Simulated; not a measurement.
## Single-point calculation of Tl4Bi3S8 (charge −3)

- system: Tl4Bi3S8 (defect cell, 15 atoms in the cell, total charge −3)
- method: DFT PBE, scalar-relativistic, plane waves, PAW, no spin polarisation

The structure derives from an entry of the Crystallography Open Database. It belongs to a series of runs on one base structure; here: half-way along the straight path, unrelaxed. Figures and captions count atoms from 1; the log counts them from 0 in places.

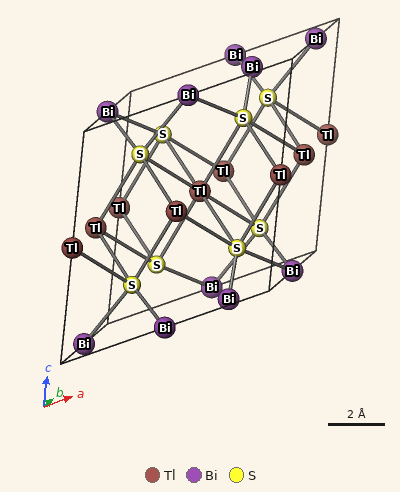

The input geometry (ball-and-stick view of the cell of the calculation, seen slightly off an axis).

**Key numbers**

- outcome: converged
- electrons treated: 148
- free energy: −90159.0134 eV
- Fermi energy: 7.103 eV
- gap on the k-point mesh: none (metallic)
- pressure: 4.53 GPa
- largest force (length of the vector): 12.881 eV/Å
- hardware: 4 threads of Arm Neoverse V1, 24 GiB of memory available, shared host
- wall time: 54 s (CPU time 3.5 min)
- peak memory: 1.9 GiB

Spin–orbit coupling is left out, which matters for Bi and Tl.

**The input**
```yaml
crystal:
  lattice:
    - [4.1566659347, -7.1995565889, 0.0]
    - [-4.1566659347, -7.1995565889, 0.0]
    - [0.0, -4.7997043926, -7.4471326097]
  atoms:
    - { symbol: Tl, position: [0.0, 0.0, 0.5] }
    - { symbol: Tl, position: [0.5, 0.0, 0.5] }
    - { symbol: Tl, position: [0.0, 0.5, 0.5] }
    - { symbol: Tl, position: [0.5, 0.5, 0.5] }
    - { symbol: Bi, position: [0.0, 0.5, 0.0] }
    - { symbol: Bi, position: [0.5, 0.0, 0.0] }
    - { symbol: Bi, position: [-0.25, 0.25, 1.0] }
    - { symbol: S, position: [0.7600088906, 0.7600088906, 0.214389722] }
    - { symbol: S, position: [0.2641344456, 0.7641344132, 0.2131826038] }
    - { symbol: S, position: [0.7641344132, 0.2641344456, 0.2131826038] }
    - { symbol: S, position: [0.2600089016, 0.2600089016, 0.214389725] }
    - { symbol: S, position: [0.2399911094, 0.2399911094, 0.785610278] }
    - { symbol: S, position: [0.7358655544, 0.2358655868, 0.7868173962] }
    - { symbol: S, position: [0.2358655868, 0.7358655544, 0.7868173962] }
    - { symbol: S, position: [0.7399910984, 0.7399910984, 0.785610275] }
total_charge: -3
basis:
  ecutwfc: 420
kpoints:
  mp_grid: { grid: [6, 6, 4] }
hamiltonian:
  xc: pbe
scf:
  occupations: { method: gaussian, width: 0.05 }
output:
  forces: true
  stress: true
  eigenvalues: true
  write_density: true
  write_potential: true
  elf: true
  volumetric_format: npy
```

Run as:
```bash
dft run input.yaml --threads 4 --pin off --max-ram 9216MiB --backend cpu --events-out ev --progress --plain --runs-dir out
```

**Output**
```
Engine: dft, aarch64-unknown-linux-gnu
Pseudopotentials: kind: paw
Pseudopotential: Tl, paw, valence charge 13, recommended cutoff 420 eV (normal), Tl.paw
Pseudopotential: Bi, paw, valence charge 15, recommended cutoff 420 eV (normal), Bi.paw
Pseudopotential: S, paw, valence charge 6, recommended cutoff 420 eV (normal), S.paw
Functional definition: PBE
  parameter kappa = 0.804
  parameter beta = 0.06672455060314922
  exchange = pbe_x(kappa = kappa, mu = beta*pi^2/3)
  correlation = pbe_c(beta = beta)
Crystal: 15 atoms, lattice volume = 445.728 Å³
Basis set: ecut = 420 eV, 8731 PW (Γ), exchange–correlation on 120×120×120 points (8 copies of the dense FFT grid, shifted against one another)
Bands: 89, of which v1, the nominal top of the filled ones, is band 74 counted from 1 (73 counted from 0)
Symmetry: 4 space group operations
Space group: C2/m (ITA 12), of the structure as read, at distance tolerance 7.6e-5 Å
k-points: 47 of 144
Non-local potential: Tl, projectors of the file, l = 0: 2, l = 1: 2, l = 2: 2, l = 3: 1
Non-local potential: Bi, projectors of the file, l = 0: 2, l = 1: 2, l = 2: 2, l = 3: 2
Non-local potential: S, projectors of the file, l = 0: 2, l = 1: 2, l = 2: 2
PAW form: soft (Blöchl's): semilocal exchange-correlation on the pseudo side does not see the compensation charge
PAW one-centre angular grid: Tl, 590 points (default); XC on 64 Gauss nodes
PAW one-centre angular grid: Bi, 590 points (default); XC on 64 Gauss nodes
PAW one-centre angular grid: S, 110 points (default); XC on 64 Gauss nodes
Initial density: superposition of atomic densities (neutral atoms scaled as one to the charged cell's electrons: chi_scale 0, normalization atom), corrected by the library's trained network
Initial wavefunctions: pseudopotential atomic-orbital guess
Functional: x = pbe(κ = 0.804, μ = 0.2195149727645171), c = pbe(β = 0.06672455060314922)
SCF iter   1: F=—  HF=-90161.935743 eV  |F-HF|=—  |Δ(HF+E_count)|=         —  Δρ=3.10e-2  dr2=7.69e0  ethr=1.77e-3  ⟨swp⟩=6.8  Hψ=18816  notcnv=0  defer=83
preconditioner: auto → LDOS  [metal: Δε(μ)=0.009 eV  Ē_g=9.628 eV  σ=0.050 eV  W_gap=0.10  n_scr=88 (ndim 8)  ℏωp=19.1 eV  f_vac=0.026  D(μ)=15.43/eV (n_scr^D=118)  β→1.0]
SCF iter   2: F=—  HF=-90160.510883 eV  |F-HF|=—  |Δ(HF+E_count)|=    1.42e0  Δρ=2.80e-2  dr2=4.70e0  ethr=1.77e-3  ⟨swp⟩=4.1  Hψ=9375  notcnv=0  defer=313
SCF iter   3: F=—  HF=-90159.067156 eV  |F-HF|=—  |Δ(HF+E_count)|=    1.44e0  Δρ=5.29e-3  dr2=3.79e-1  ethr=1.77e-3  ⟨swp⟩=3.5  Hψ=8152  notcnv=0  defer=313
SCF iter   4: F=—  HF=-90159.042777 eV  |F-HF|=—  |Δ(HF+E_count)|=   2.44e-2  Δρ=3.38e-3  dr2=1.77e-1  ethr=2.56e-4  ⟨swp⟩=2.9  Hψ=6088  notcnv=0  defer=328
SCF iter   5: F=—  HF=-90159.018658 eV  |F-HF|=—  |Δ(HF+E_count)|=   2.41e-2  Δρ=1.62e-3  dr2=3.99e-2  ethr=1.20e-4  ⟨swp⟩=2.0  Hψ=5183  notcnv=0  defer=328
SCF iter   6: F=—  HF=-90159.014489 eV  |F-HF|=—  |Δ(HF+E_count)|=   4.17e-3  Δρ=7.62e-4  dr2=6.01e-3  ethr=2.70e-5  ⟨swp⟩=2.0  Hψ=4965  notcnv=0  defer=328
SCF iter   7: F=—  HF=-90159.013437 eV  |F-HF|=—  |Δ(HF+E_count)|=   1.05e-3  Δρ=2.81e-4  dr2=7.11e-4  ethr=4.06e-6  ⟨swp⟩=2.4  Hψ=7397  notcnv=0  defer=328
SCF iter   8: F=—  HF=-90159.013402 eV  |F-HF|=—  |Δ(HF+E_count)|=   3.43e-5  Δρ=1.15e-4  dr2=1.12e-4  ethr=4.81e-7  ⟨swp⟩=2.0  Hψ=7121  notcnv=0  defer=328
SCF iter   9: F=—  HF=-90159.013399 eV  |F-HF|=—  |Δ(HF+E_count)|=   3.29e-6  Δρ=3.62e-5  dr2=1.31e-5  ethr=7.54e-8  ⟨swp⟩=2.0  Hψ=6925  notcnv=0  defer=328
SCF iter  10: F=—  HF=-90159.013442 eV  |F-HF|=—  |Δ(HF+E_count)|=   4.25e-5  Δρ=1.91e-5  dr2=3.57e-6  ethr=8.87e-9  ⟨swp⟩=2.0  Hψ=6560  notcnv=0  defer=328
SCF iter  11: F=—  HF=-90159.013442 eV  |F-HF|=—  |Δ(HF+E_count)|=   1.14e-7  Δρ=1.12e-5  dr2=1.43e-6  ethr=2.41e-9  ⟨swp⟩=2.0  Hψ=6254  notcnv=0  defer=328
SCF iter  12: F=—  HF=-90159.013441 eV  |F-HF|=—  |Δ(HF+E_count)|=   1.45e-7  Δρ=6.78e-6  dr2=5.65e-7  ethr=9.68e-10  ⟨swp⟩=2.1  Hψ=5616  notcnv=0  defer=328
SCF iter  13: F=—  HF=-90159.013441 eV  |F-HF|=—  |Δ(HF+E_count)|=   6.26e-8  Δρ=3.92e-6  dr2=1.93e-7  ethr=3.82e-10  ⟨swp⟩=2.0  Hψ=5060  notcnv=0  defer=328
SCF iter  14: F=-90159.013441 eV  HF=-90159.013441 eV  |F-HF|=3.33e-8  |Δ(HF+E_count)|=   3.33e-8  Δρ=1.72e-6  dr2=4.43e-8  ethr=6.76e-11  ⟨swp⟩=17.6  Hψ=36212  notcnv=0
SCF 1 converged in 14 iterations: F = -90159.013441 eV  dr2 = 4.43e-8
  greatest PAW one-centre occupation: 0.990 electrons in one spin orbital (limit 2), on the Bi atom at site 5 (counted from 0), in its partial waves of l = 2
```

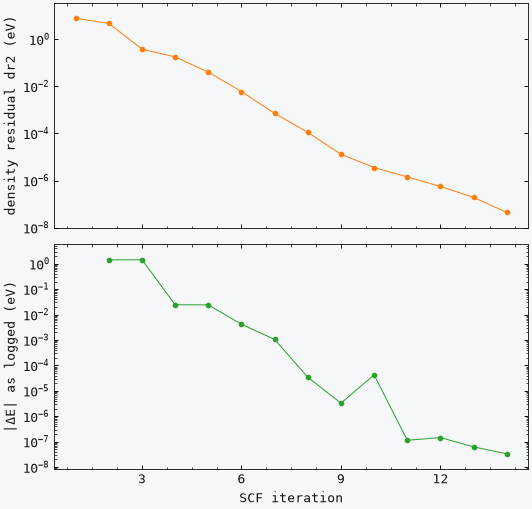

Convergence of the self-consistent field: density residual dr2 and size of the energy change against the SCF iteration. The residual falls at every step.

```
SCF converged after 14 iterations
Free energy (F): -90159.013441 eV
Harris-Foulkes:  -90159.013441 eV  (|F-HF|=3.33e-8)
Internal energy: -90158.998068 eV  (E = F + TS)
E sigma→0 (E₀):  -90159.005755 eV
Entropy (-TS):   -0.015373 eV (-1.025 meV/atom)
Fermi energy:    7.102931 eV
--- Per-component energies (eV) ---
  E_band       = -636.549958
  E_kinetic    = 3122.677082
  E_local      = -11022.601376  (includes V_loc(G=0)·N_el)
  E_nonlocal   = 3194.673802
  E_hartree    = 3891.440610
  E_xc         = -2180.345065
  E_vxc        = -1733.342518  (∫ρ·V_xc dr)
  E_paw        = -77444.809514  (= ΣΔE_a)
  E_vpaw       = -1980.841290  (= ΣTr[D̂ρ^β])
  E_aug_tail   = -0.001178  (compensation charges beyond the density's cutoff)
  E_ewald      = -9720.032429
  E_smearing   = -0.015373  (= −TS)
  E_closure    = -0.000000  (closes the sum)
  E_deformation_potential = -35.013801  (in the stress; not in F)
  Σ components = -90159.013441   (vs F -90159.013441, Δ=0.00e0)
--- Forces (eV/Å), atoms counted from 1 ---
  atom   1  Tl     0.51260304     0.00000000     0.00000000
  atom   2  Tl     0.00000000     0.27667657    -0.44596878
  atom   3  Tl     0.00000000    -0.27667657     0.44596878
  atom   4  Tl    -0.51260304     0.00000000     0.00000000
  atom   5  Bi     0.00000000    -1.70109235     0.86451750
  atom   6  Bi     0.00000000     1.70109235    -0.86451750
  atom   7  Bi     0.00000000     0.00000000     0.00000000
  atom   8  S     -0.05558943    -0.06595117     0.09200488
  atom   9  S      0.00000000    -0.65837145    -0.41442782
  atom  10  S      0.00000000    -7.46266098   -10.49879493
  atom  11  S      0.05558943    -0.06595117     0.09200488
  atom  12  S     -0.05558943     0.06595117    -0.09200488
  atom  13  S      0.00000000     7.46266098    10.49879493
  atom  14  S      0.00000000     0.65837145     0.41442782
  atom  15  S      0.05558943     0.06595117    -0.09200488
  max |Σ_I F_I| component: 1.50e-15 eV/Å
--- Stress (GPa, compression-positive) ---
       -1.824841       0.000000       0.000000
        0.000000       6.157858       9.025247
        0.000000       9.025247       9.266278
  P = ⅓ Tr σ = 4.5331 GPa (45.331 kbar)
--- Band table (eV; the first three rows and the last of 47) ---
  k-point 0: bands = ["-19.4407", "-18.2040", "-18.1345", "-17.7348", "-17.7244", "-16.9558", "-16.9434", "-16.9390", "-16.9294", "-16.9247", "-16.9236", "-16.9220", "-16.9165", "-16.9082", "-16.9037", "-9.6513", "-8.6736", "-6.7533", "-5.5746", "-5.5711", "-5.5591", "-5.2926", "-5.1494", "-4.9431", "-4.9341", "-4.9062", "-4.9058", "-4.8943", "-4.8902", "-4.8709", "-4.8429", "-4.7309", "-4.6820", "-4.6284", "-4.5972", "-4.5513", "-4.5375", "-4.5282", "-4.5153", "-4.5125", "-4.5025", "-4.3504", "-4.3179", "-3.9063", "-3.5234", "-3.1149", "0.3505", "0.4811", "0.5170", "0.5914", "1.0998", "1.2465", "1.7692", "1.9888", "2.1871", "2.2448", "3.1787", "3.5648", "3.5991", "3.8537", "4.3362", "4.5672", "4.6756", "4.7982", "4.8625", "4.9332", "5.0305", "5.1638", "5.2714", "5.4063", "5.6520", "5.7304", "6.1176", "6.5139", "6.8315", "6.8739", "7.1467", "7.6593", "7.9523", "8.0332", "8.2834", "8.3936", "9.8864", "9.9454", "10.2207", "10.2448", "10.4960", "10.8523", "10.9437"]
  k-point 1: bands = ["-19.4407", "-18.2040", "-18.1345", "-17.7348", "-17.7244", "-16.9558", "-16.9434", "-16.9390", "-16.9294", "-16.9247", "-16.9236", "-16.9220", "-16.9165", "-16.9082", "-16.9037", "-9.6483", "-8.6786", "-6.7252", "-5.7241", "-5.6853", "-5.3570", "-5.3120", "-5.0753", "-4.9457", "-4.9430", "-4.9062", "-4.8996", "-4.8921", "-4.8711", "-4.8648", "-4.8468", "-4.7510", "-4.7042", "-4.6414", "-4.5867", "-4.5514", "-4.5474", "-4.5376", "-4.5267", "-4.5127", "-4.5061", "-4.3841", "-4.2757", "-3.9819", "-3.4662", "-2.9233", "-0.0911", "0.2734", "0.5311", "0.6161", "1.2331", "1.5296", "1.6411", "2.1371", "2.1919", "2.5942", "3.3823", "3.6706", "3.6881", "3.8403", "4.1524", "4.2266", "4.4105", "4.5996", "4.7213", "4.7339", "5.0807", "5.1319", "5.2936", "5.3774", "5.4947", "5.6052", "5.7186", "6.6679", "7.1580", "7.3213", "7.6607", "7.7120", "8.1334", "8.5667", "8.6730", "8.7667", "9.3891", "9.7558", "10.1651", "10.1694", "10.6930", "10.8417", "10.8477"]
  k-point 2: bands = ["-19.4407", "-18.2040", "-18.1345", "-17.7348", "-17.7243", "-16.9558", "-16.9434", "-16.9390", "-16.9294", "-16.9247", "-16.9236", "-16.9220", "-16.9165", "-16.9082", "-16.9037", "-9.6453", "-8.6836", "-6.6935", "-5.7834", "-5.7819", "-5.3094", "-5.2372", "-5.0786", "-4.9514", "-4.9430", "-4.9062", "-4.8957", "-4.8918", "-4.8712", "-4.8502", "-4.8056", "-4.7920", "-4.7409", "-4.6078", "-4.5673", "-4.5514", "-4.5379", "-4.5323", "-4.5129", "-4.5118", "-4.4763", "-4.4139", "-4.3971", "-4.0072", "-3.4159", "-2.7096", "-0.4500", "0.1140", "0.4363", "0.8700", "1.2640", "1.3112", "1.8468", "2.2690", "2.3542", "3.1955", "3.5649", "3.6001", "3.6806", "3.7265", "3.8252", "3.9506", "4.3445", "4.3947", "4.5214", "4.5837", "4.6280", "5.2254", "5.3461", "5.3543", "5.3789", "5.8660", "5.9171", "6.8839", "6.9015", "6.9215", "8.4210", "8.5924", "8.7955", "8.8376", "9.0116", "9.1003", "9.2889", "9.3097", "9.6177", "9.9254", "10.4393", "10.4741", "10.7683"]
  k-point 46: bands = ["-19.4407", "-18.2040", "-18.1345", "-17.7348", "-17.7244", "-16.9580", "-16.9409", "-16.9387", "-16.9296", "-16.9252", "-16.9231", "-16.9220", "-16.9169", "-16.9082", "-16.9037", "-9.6286", "-8.7095", "-6.7285", "-5.7354", "-5.7198", "-5.3672", "-5.3335", "-5.0327", "-4.9533", "-4.9348", "-4.8987", "-4.8862", "-4.8821", "-4.8705", "-4.8505", "-4.8022", "-4.7743", "-4.6946", "-4.6418", "-4.6013", "-4.5594", "-4.5484", "-4.5268", "-4.5225", "-4.5140", "-4.5066", "-4.4161", "-4.3171", "-4.0622", "-3.0934", "-2.9126", "-0.5598", "0.0906", "0.1427", "0.7992", "1.3392", "1.4354", "2.0682", "2.3404", "2.5258", "2.8266", "3.3192", "3.5560", "3.7713", "3.9343", "3.9702", "4.2163", "4.2745", "4.4834", "4.6357", "4.7151", "4.9226", "5.0942", "5.0971", "5.1244", "5.1715", "5.5261", "5.6993", "7.1787", "7.2070", "7.3880", "8.2400", "8.6624", "8.8101", "8.9595", "9.0142", "9.2215", "9.2323", "9.5262", "9.5480", "9.8151", "10.0545", "10.3326", "10.4012"]
```

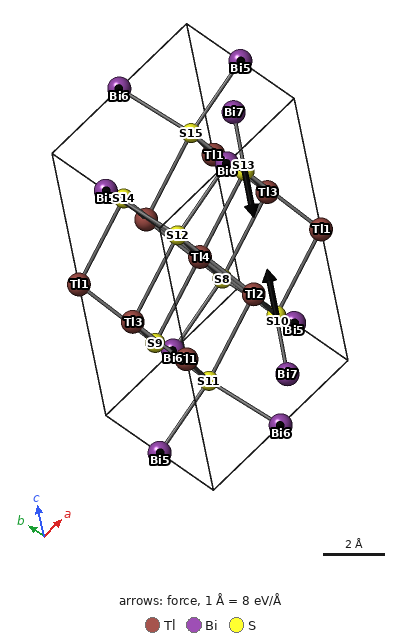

Forces on the atoms as black arrows (ball-and-stick view of the cell of the calculation, seen slightly off an axis; atoms are numbered from 1 in the order of the input); the smallest are left out. The largest act on S10, S13 (12.88 eV/Å). The geometry is not a stationary point of this energy.

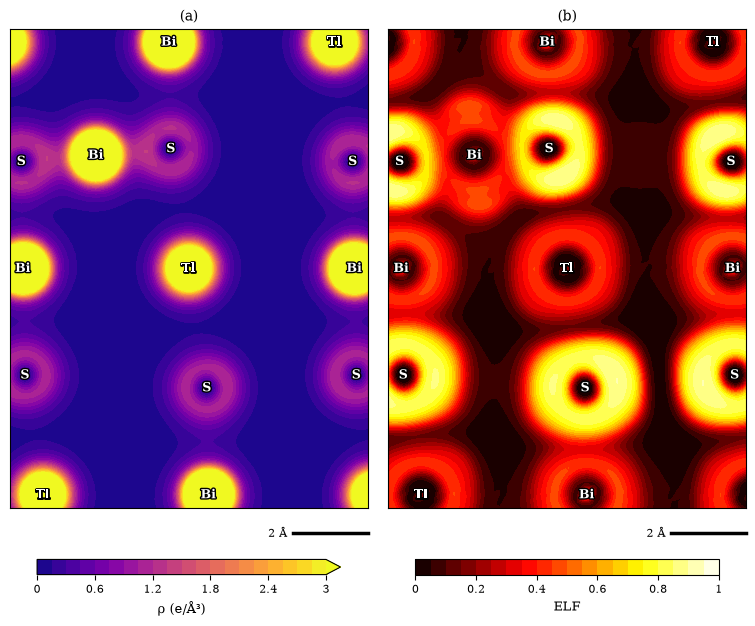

(a) valence charge density (pseudo); (b) ELF on the (11̄0) plane of the calculation cell. Atoms in the plane: Tl, Bi and S. Bi–S (2.01 Å): the density is about 1.3 e/Å³ at the midpoint; the ELF is about 0.55 at the midpoint. Away from the nuclei the density in this plane falls to 0.01 e/Å³ at its lowest. The strong features right at Bi lie inside the PAW spheres (semicore, d or f shells) and say nothing about bonding. Core electrons are frozen (PAW), so the fields are smoothed inside the atomic spheres.

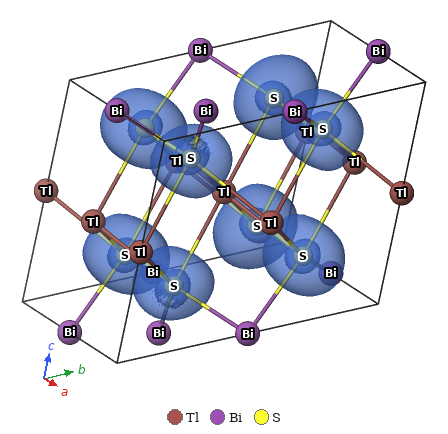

Isosurface of the electron localisation function at 0.7 (blue), seen slightly off an axis. Core shells and regions of very low density are left out. Sticks mark near contacts. The outline is the calculation cell. Values along the shortest contacts: Bi–S (2.01 Å): the ELF is about 0.55 at the midpoint.
